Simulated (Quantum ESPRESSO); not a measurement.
## Br: relaxation of cell and atoms (part 2 of 2)

Continued. System: Br (Cmce, 4 atoms in the cell). Method: Kohn-Sham DFT of a periodic cell, RPBE with D2, spin-orbit coupling, PseudoDojo 0.4 FR PBE standard, no spin polarisation (Quantum ESPRESSO 7.5); cutoff 625.86 eV, 3×3×1 k-mesh, Gaussian smearing of 0.1 eV. The structure derives from an entry of the Crystallography Open Database.

Geometry of the input (Å; fractional positions):
```
3.3632  -2.3226  0.0000
3.3632  2.3226  0.0000
0.0000  0.0000  8.7023
Br 0.3651  0.6349  0.3901
Br 0.1349  0.8651  0.8901
Br 0.6349  0.3651  0.6099
Br 0.8651  0.1349  0.1099
```

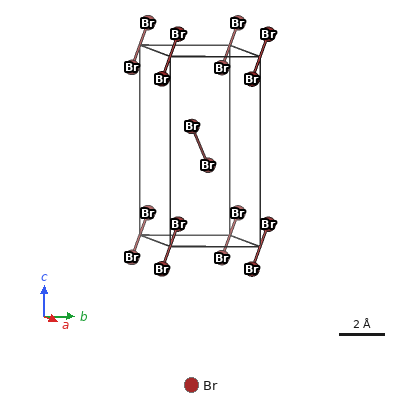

**Figure 1.** The structure (ball-and-stick view of the cell of the calculation, seen slightly off an axis). An atom can appear more than once, as a periodic image.

**Log, continued**
```
   -13.9939 -13.9939 -13.8951 -13.8951 -11.2053 -11.2053 -11.0203 -11.0203
    -3.0968  -3.0968  -2.9222  -2.9222  -1.5222  -1.5222  -1.1463  -1.1463
    -0.8900  -0.8900  -0.8015  -0.8015   0.5978   0.5978   0.8533   0.8533
     1.2815   1.2815   1.6588   1.6588   3.9140   3.9140   4.0736   4.0736
    10.1485  10.1485  10.2524  10.2524  11.0534  11.0534  11.1859  11.1859
    11.6822  11.6874

     the Fermi energy is     2.1999 ev

!    total energy              =    -126.04885623 Ry
     estimated scf accuracy    <          6.8E-11 Ry
     smearing contrib. (-TS)   =      -0.00000000 Ry
     internal energy E=F+TS    =    -126.04885623 Ry

     The total energy is F=E-TS. E is the sum of the following terms:
     one-electron contribution =     -14.50745941 Ry
     hartree contribution      =      17.74434229 Ry
     xc contribution           =     -41.43523212 Ry
     ewald contribution        =     -87.79805415 Ry
     Dispersion Correction     =      -0.05245285 Ry

     convergence has been achieved in   8 iterations

     Forces acting on atoms (cartesian axes, Ry/au):

     atom    1 type  1   force =    -0.00000000    0.01725282   -0.03172642
     atom    2 type  1   force =    -0.00000000   -0.01725282   -0.03172642
     atom    3 type  1   force =     0.00000000   -0.01725282    0.03172642
     atom    4 type  1   force =    -0.00000000    0.01725282    0.03172642

     Total force =     0.072228     Total SCF correction =     0.000011

     Computing stress (Cartesian axis) and pressure

          total   stress  (Ry/bohr**3)                   (kbar)     P=       20.77
   0.00006547   0.00000000   0.00000000            9.63        0.00        0.00
  -0.00000000   0.00009002   0.00000000           -0.00       13.24        0.00
   0.00000000   0.00000000   0.00026802            0.00        0.00       39.43

     BFGS Geometry Optimization
     Energy error            =      7.1E-03 Ry
     Gradient error          =      3.2E-02 Ry/Bohr
     Cell gradient error     =      3.9E+01 kbar

     number of scf cycles    =   1
     number of bfgs steps    =   0

     enthalpy           new  =    -126.0488562314 Ry

     new trust radius        =       0.0405903905 bohr
     new conv_thr            =       0.0000000008 Ry

     new unit-cell volume =    927.19607 a.u.^3 (   137.39628 Ang^3 )
     density =      3.86280 g/cm^3

CELL_PARAMETERS (alat=  7.72380079)
   0.824208664  -0.569520188   0.000000000
   0.824208664   0.569520188   0.000000000
   0.000000000   0.000000000   2.143394419

ATOMIC_POSITIONS (alat)
Br               0.8242086637        0.1558952956        0.8320030222
Br               0.8242086637        0.4136248920        1.9037002316
Br               0.8242086637       -0.1558952956        1.3113913965
Br               0.8242086637       -0.4136248920        0.2396941872

     NEW-OLD atomic charge density approx. for the potential
     New effective cutoffs (rho, wfc):  183.23   45.79

     Self-consistent Calculation

     iteration #  1     ecut=    46.00 Ry     beta= 0.50
     Davidson diagonalization with overlap
     c_bands:  1 eigenvalues not converged
     ethr =  1.00E-06,  avg # of iterations = 10.5

     total energy              =    -126.05350849 Ry
     estimated scf accuracy    <       0.00017054 Ry

     iteration #  2     ecut=    46.00 Ry     beta= 0.50
     Davidson diagonalization with overlap
     ethr =  6.09E-07,  avg # of iterations =  2.0

     total energy              =    -126.05352520 Ry
     estimated scf accuracy    <       0.00001932 Ry

[... 160 further cycles ...]
     iteration #  1     ecut=    46.00 Ry     beta= 0.50
     Davidson diagonalization with overlap
     c_bands:  2 eigenvalues not converged
     c_bands:  2 eigenvalues not converged
     c_bands:  5 eigenvalues not converged
     c_bands:  4 eigenvalues not converged
     ethr =  1.00E-06,  avg # of iterations = 20.0

     total energy              =    -126.06326060 Ry
     estimated scf accuracy    <       0.06529365 Ry

     iteration #  2     ecut=    46.00 Ry     beta= 0.50
     Davidson diagonalization with overlap
     ethr =  2.33E-04,  avg # of iterations =  1.0

     total energy              =    -126.06288984 Ry
     estimated scf accuracy    <       0.00887262 Ry

     iteration #  3     ecut=    46.00 Ry     beta= 0.50
     Davidson diagonalization with overlap
     ethr =  3.17E-05,  avg # of iterations =  2.0

     total energy              =    -126.06369607 Ry
     estimated scf accuracy    <       0.00012387 Ry

     iteration #  4     ecut=    46.00 Ry     beta= 0.50
     Davidson diagonalization with overlap
     ethr =  4.42E-07,  avg # of iterations = 11.8

     total energy              =    -126.06371251 Ry
     estimated scf accuracy    <       0.00001167 Ry

     iteration #  5     ecut=    46.00 Ry     beta= 0.50
     Davidson diagonalization with overlap
     ethr =  4.17E-08,  avg # of iterations =  2.0

     total energy              =    -126.06371398 Ry
     estimated scf accuracy    <       0.00000060 Ry

     iteration #  6     ecut=    46.00 Ry     beta= 0.50
     Davidson diagonalization with overlap
     ethr =  2.13E-09,  avg # of iterations =  2.0

     total energy              =    -126.06371412 Ry
     estimated scf accuracy    <       0.00000003 Ry

     iteration #  7     ecut=    46.00 Ry     beta= 0.50
     Davidson diagonalization with overlap
     ethr =  1.02E-10,  avg # of iterations =  2.0

     total energy              =    -126.06371414 Ry
     estimated scf accuracy    <          3.4E-09 Ry

     iteration #  8     ecut=    46.00 Ry     beta= 0.50
     Davidson diagonalization with overlap
     ethr =  1.21E-11,  avg # of iterations =  2.0

     total energy              =    -126.06371414 Ry
     estimated scf accuracy    <          1.4E-10 Ry

     iteration #  9     ecut=    46.00 Ry     beta= 0.50
     Davidson diagonalization with overlap
     ethr =  5.03E-13,  avg # of iterations =  2.8

     total energy              =    -126.06371414 Ry
     estimated scf accuracy    <          6.1E-11 Ry

     iteration # 10     ecut=    46.00 Ry     beta= 0.50
     Davidson diagonalization with overlap
     ethr =  2.18E-13,  avg # of iterations =  2.0

     End of self-consistent calculation

          k = 0.0000 0.0000 0.0000 (  4921 PWs)   bands (ev):

   -14.1592 -14.1592 -13.5253 -13.5253 -12.1598 -12.1598 -11.0222 -11.0222
    -3.4454  -3.4454  -1.9706  -1.9706  -0.7051  -0.7051  -0.5926  -0.5926
    -0.2213  -0.2213   0.0498   0.0498   0.1500   0.1500   0.8274   0.8274
     1.1841   1.1841   1.5709   1.5709   2.7542   2.7542   3.7997   3.7997
     7.4934   7.4934   8.4176   8.4176   8.8076   8.8076   9.8326   9.8326
    11.5040  11.5042

          k = 0.1781 0.3279 0.0000 (  4926 PWs)   bands (ev):

   -13.8699 -13.8699 -13.5338 -13.5338 -11.9013 -11.9013 -11.3468 -11.3468
    -3.4702  -3.4702  -2.9589  -2.9589  -1.1657  -1.1657  -0.9725  -0.9725
    -0.5902  -0.5902  -0.3328  -0.3328   0.3431   0.3431   0.6153   0.6153
     0.9076   0.9076   1.1208   1.1208   3.4814   3.4814   3.7884   3.7884
     8.8335   8.8335   9.0694   9.0694   9.9495   9.9495  11.0017  11.0017
    11.0856  11.0856

          k = 0.3563 0.0000 0.0000 (  4968 PWs)   bands (ev):

   -14.0786 -14.0786 -13.4701 -13.4701 -12.0887 -12.0887 -11.0076 -11.0076
    -3.3636  -3.3636  -2.0409  -2.0409  -1.5648  -1.5648  -0.9158  -0.9158
    -0.5827  -0.5827  -0.3134  -0.3134   0.0407   0.0407   0.2590   0.2590
     1.0675   1.0675   1.4290   1.4290   2.7555   2.7555   3.7298   3.7298
     8.8514   8.8514   9.4994   9.4994  10.0018  10.0018  10.4346  10.4346
    10.9673  10.9673

          k =-0.0000-0.6559 0.0000 (  4938 PWs)   bands (ev):

   -13.8161 -13.8161 -13.5154 -13.5154 -11.8498 -11.8498 -11.3582 -11.3582
    -3.4168  -3.4168  -3.0119  -3.0119  -1.3601  -1.3601  -1.1467  -1.1467
    -0.8349  -0.8349  -0.6092  -0.6092   0.1587   0.1587   0.4193   0.4193
     0.6605   0.6605   1.2394   1.2394   3.4936   3.4936   3.7502   3.7502
     9.7962   9.7962  10.2475  10.2475  10.5324  10.5324  11.4181  11.4181
    11.4911  11.4911

     the Fermi energy is     2.1304 ev

!    total energy              =    -126.06371414 Ry
     estimated scf accuracy    <          1.0E-12 Ry
     smearing contrib. (-TS)   =      -0.00000000 Ry
     internal energy E=F+TS    =    -126.06371414 Ry

     The total energy is F=E-TS. E is the sum of the following terms:
     one-electron contribution =     -16.45580999 Ry
     hartree contribution      =      18.50315272 Ry
     xc contribution           =     -41.35131558 Ry
     ewald contribution        =     -86.71605830 Ry
     Dispersion Correction     =      -0.04368299 Ry

     convergence has been achieved in  10 iterations

     Forces acting on atoms (cartesian axes, Ry/au):

     atom    1 type  1   force =    -0.00000000   -0.00004815    0.00005323
     atom    2 type  1   force =     0.00000000    0.00004815    0.00005323
     atom    3 type  1   force =     0.00000000    0.00004815   -0.00005323
     atom    4 type  1   force =    -0.00000000   -0.00004815   -0.00005323

     Total force =     0.000144     Total SCF correction =     0.000002

     Computing stress (Cartesian axis) and pressure

          total   stress  (Ry/bohr**3)                   (kbar)     P=        0.65
   0.00001162   0.00000000   0.00000000            1.71        0.00        0.00
   0.00000000  -0.00000004   0.00000000            0.00       -0.01        0.00
   0.00000000   0.00000000   0.00000160            0.00        0.00        0.24

=------------------------------------------------------------------------------=
   JOB DONE.
=------------------------------------------------------------------------------=
```

**Results in brief**

```tsv
quantity	value
outcome	converged
space group (tolerance 0.01 Å)	Cmce (64)
electrons treated	28
free energy	−1715.1842 eV
Fermi energy	2.130 eV
gap on the k-point mesh	1.18 eV
pressure	0.06 GPa
final volume	138.89 Å³
largest force (length of the vector) at the end	0.002 eV/Å
final cell	a = 4.352 Å, b = 4.352 Å, c = 8.743 Å, α = 90.00°, β = 90.00°, γ = 57.02°
hardware	1 thread of AMD EPYC (Zen 3), 24 GiB of memory available, shared host
wall time	7.5 min
peak memory	0.18 GiB
```

**Remarks**

Further notes kept with the run: potentials made for another functional; D2 scale of PBE kept for another functional. Points of doubt noted for this run: coarse mesh; d2 scale of pbe kept for another functional; potentials made for another functional. The mesh needn't hold the band edges, so the true gap of this method can differ. The k-point mesh may be coarse for a cell of this size, so the results may not be converged.
